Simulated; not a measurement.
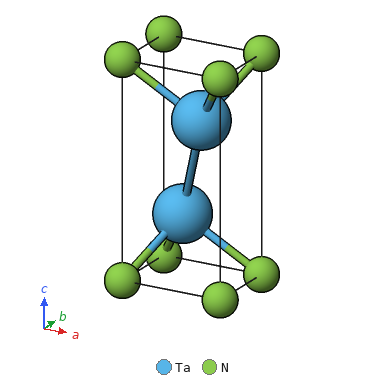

System: Ta₂N, space group P-3m1 (No. 164). The picture shows the cell.

Starting cell:
```xyz
3
Lattice="3.1011 0.0000 0.0000 -1.5506 2.6857 0.0000 0.0000 0.0000 4.8819" Properties=species:S:1:pos:R:3 pbc="T T T"
Ta    1.5506    0.8952    3.6365
Ta    0.0000    1.7904    1.2453
N     0.0000    0.0000    0.0000
```

How it was computed, with an electronic-structure code: biaxial strain in the xy plane and strain along z of a crystal, fractional coordinates fixed, by plane-wave density functional theory with PAW datasets, free energies less that of the undisturbed cell, pressure positive in compression. Level: PBE, no spin polarisation.

- wave cutoff: 420 eV
- k mesh: 18×18×10
- occupations: Gaussian
- smearing width: 0.15 eV
- k shift: (0, 0, 0) (mesh steps)
- start: relaxed

Describe the result: the map of the energy change and pressure over strain zz and strain xx = yy. The grid: strain zz −0.05, −0.025, 0, 0.025, 0.05 ; strain xx = yy −0.05, −0.025, 0, 0.025, 0.05.

At the origin the energy is lower than all eight neighbouring grid points, so a minimum lies at or close to the given structure. The energy change is least, 0 meV/atom, at strain zz of 0 and strain xx = yy of 0, and largest, 318 meV/atom, at strain zz of −0.05 and strain xx = yy of −0.05. Near the origin the softest direction lies along strain zz, turned by about 23° so that strain xx = yy takes the opposite sign; the curvature across the valley is 6.1 times that along it. The pressure is least, −29.92 GPa, at strain zz of 0.05 and strain xx = yy of 0.05, and largest, 60.30 GPa, at strain zz of −0.05 and strain xx = yy of −0.05.

Energy change (meV/atom); rows strain xx = yy, columns strain zz:
|  | −0.05 | −0.025 | 0 | 0.025 | 0.05 |
| --- | --- | --- | --- | --- | --- |
| −0.05 | 318 | 219 | 152 | 111 | 93 |
| −0.025 | 139 | 73 | 35 | 22 | 29 |
| 0 | 50 | 12 | 0 | 10 | 39 |
| 0.025 | 36 | 21 | 31 | 62 | 109 |
| 0.05 | 83 | 88 | 116 | 164 | 228 |

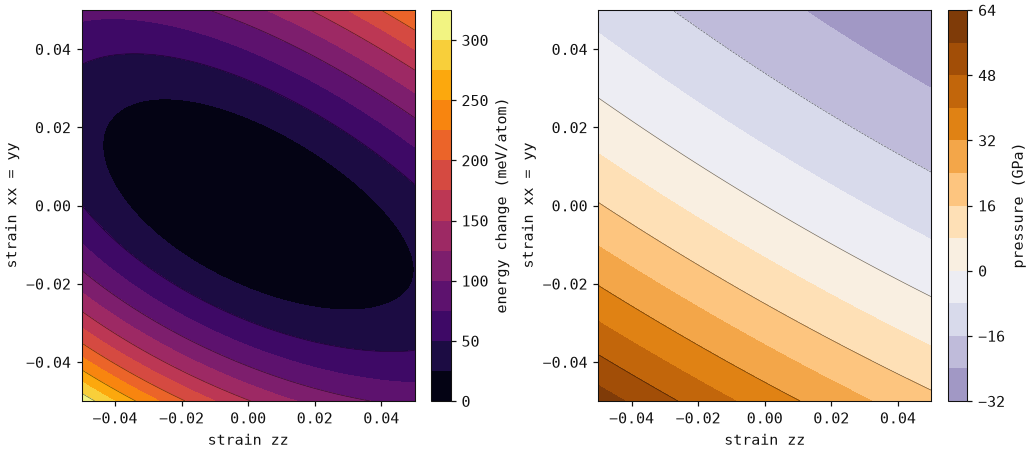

Keep in mind: no spin polarisation, a magnetic state may lie lower.

Time and hardware: 25 of the runs behind this (PBE single point; inputs of 3 atoms) needed 1.8 to 15 s of wall time each (median 2.1 s), on 1 to 2 threads of AMD EPYC 9R45 (Zen 5) or Intel Xeon Platinum 8259CL (Skylake/Cascade Lake). Launch command of the longest: `dft run input.yaml --threads 1 --pin off --max-ram 2560MiB --backend cpu --events-out ev --progress --plain --runs-dir out`. The hosts were shared with other jobs. The program was a development build.
